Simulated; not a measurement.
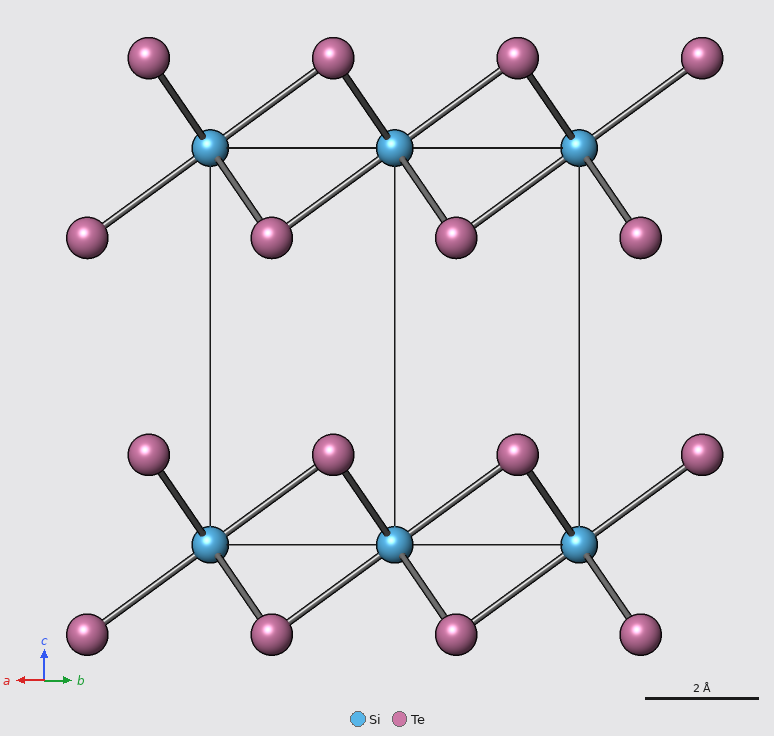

We look at a ball-and-stick model of the crystal along [110]. The parallelepiped is the conventional unit cell. Some atoms of the next cells are drawn as well.

Cell parameters: a = 3.80 Å, b = 3.80 Å, c = 7.08 Å, α = 90.00°, β = 90.00°, γ = 120.00°.

The composition is SiTe2.

Which atoms are bonded to Te?

Each Te has three Si in a trigonal pyramidal arrangement at about 2.7 Å.

Describe the environment of the Si atoms.

Six Te in an octahedral arrangement at about 2.7 Å.

What is the topology of the bonding, in broad terms?

The bonds build SiTe2 layers parallel to (001).

The structure comes from a structure listed in the Materials Project. Earlier steps of the study, as a rule a relaxation of our own, may have changed the cell and positions, so they can lie some per cent off the listed ones. A calculation with the program used it as input.

Run time: a run of the PBE single point behind this (3 atoms in its input) needed 4.5 s of wall time on one thread of Intel Xeon Platinum 8259CL (Skylake/Cascade Lake), with a peak memory of 0.53 GiB. The host was shared, so the time is rough. The program was a development build.
